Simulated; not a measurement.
**Cs2SiF6: a trial structure relaxed**

Aim: relax Cs2SiF6 from this start, structure reported for this formula (Fm-3m, No. 225), and see where it ends.

Program: an electronic-structure code. Level of theory: DFT PBE, scalar-relativistic, plane waves, PAW. These are calculated values, not measurements.

1 further run of the same task is left out (set aside as unsound or not needed).

### Step 1. Starting point

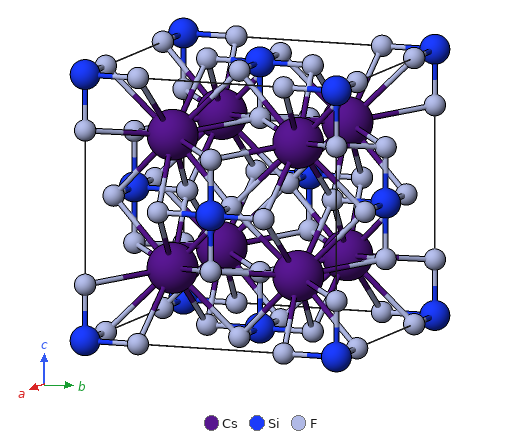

Start, viewed slightly off an axis; caesium purple, silicon blue, fluorine light blue. Atoms on the faces are drawn again on the opposite ones. The cell drawn here is the conventional one.

Structure file:

```xyz
9
Lattice="0.0000 4.4450 4.4450 4.4450 0.0000 4.4450 4.4450 4.4450 0.0000" Properties=species:S:1:pos:R:3 pbc="T T T"
Cs    2.2225    2.2225    2.2225
Cs    6.6675    6.6675    6.6675
Si    0.0000    0.0000    0.0000
F     1.8669    4.4450    4.4450
F     4.4450    1.8669    4.4450
F     7.0231    4.4450    4.4450
F     4.4450    7.0231    4.4450
F     4.4450    4.4450    1.8669
F     4.4450    4.4450    7.0231
```

### Step 2. Quick check of gap, pressure and forces

The input, input.yaml:

```yaml
crystal:
  lattice:
    - [0.0, 4.445, 4.445]
    - [4.445, 0.0, 4.445]
    - [4.445, 4.445, 0.0]
  atoms:
    - { symbol: Cs, position: [0.25, 0.25, 0.25] }
    - { symbol: Cs, position: [0.75, 0.75, 0.75] }
    - { symbol: Si, position: [0.0, 0.0, 0.0] }
    - { symbol: F, position: [0.79, 0.21, 0.21] }
    - { symbol: F, position: [0.21, 0.79, 0.21] }
    - { symbol: F, position: [0.21, 0.79, 0.79] }
    - { symbol: F, position: [0.79, 0.21, 0.79] }
    - { symbol: F, position: [0.21, 0.21, 0.79] }
    - { symbol: F, position: [0.79, 0.79, 0.21] }
basis:
  ecutwfc: 420
kpoints:
  mp_grid: { grid: [4, 4, 4] }
hamiltonian:
  xc: pbe
scf:
  occupations: { method: gaussian, width: 0.1 }
  lower_state_search: "off"
output:
  forces: true
  stress: true
  eigenvalues: true
```

Started as:

```console
dft run input.yaml --threads 1 --pin off --max-ram 2560MiB --backend cpu --events-out ev --progress --plain --runs-dir out
```

What it wrote (excerpt; [...] marks lines left out):

```text
Warning: RAYON_NUM_THREADS=1 ignored (pool sized by the plan → 1); use --threads N
[...]
Pseudopotentials: kind: paw
Pseudopotential: Cs, paw, valence charge 9, recommended cutoff 420 eV (normal), Cs.paw
Pseudopotential: Si, paw, valence charge 4, recommended cutoff 420 eV (normal), Si.paw
Pseudopotential: F, paw, valence charge 7, recommended cutoff 420 eV (normal), F.paw
Functional definition: PBE
[...]
Crystal: 9 atoms, lattice volume = 175.649 Å³
Basis set: ecut = 420 eV, 3479 PW (Γ), exchange–correlation on 90×90×90 points (8 copies of the dense FFT grid, shifted against one another)
Bands: 41, of which v1, the nominal top of the filled ones, is band 32 counted from 1 (31 counted from 0)
Symmetry: 48 space group operations
[...]
E sigma→0 (E₀):  -16837.971307 eV
Fermi energy:    3.633354 eV
[...]
--- Forces (eV/Å), atoms counted from 1 ---
  atom   1  Cs    -0.00000000     0.00000000     0.00000000
  atom   2  Cs     0.00000000    -0.00000000     0.00000000
  atom   3  Si    -0.00000000     0.00000000     0.00000000
  atom   4  F     -2.57072694    -0.00000000    -0.00000000
  atom   5  F      0.00000000    -2.57072694    -0.00000000
  atom   6  F      2.57072694    -0.00000000    -0.00000000
  atom   7  F     -0.00000000     2.57072694    -0.00000000
  atom   8  F     -0.00000000     0.00000000    -2.57072694
[...]
--- Stress (GPa, compression-positive) ---
       -6.682894       0.000000      -0.000000
        0.000000      -6.682894       0.000000
       -0.000000       0.000000      -6.682894
  P = ⅓ Tr σ = -6.6829 GPa (-66.829 kbar)
--- Band table (eV; the first three rows and the last of 8) ---
[...]
```

Run time: 2.9 s. Hardware: 1 thread of Arm Neoverse V2, shared host; peak memory 0.41 GiB.

From the probe: pressure -6.7 GPa, largest force 2.57 eV/Å, gap on this mesh 6.22 eV. With stress or forces this large, a rough relaxation on a coarse mesh goes ahead of the careful one.

(Part 1 of 3 ends here.)
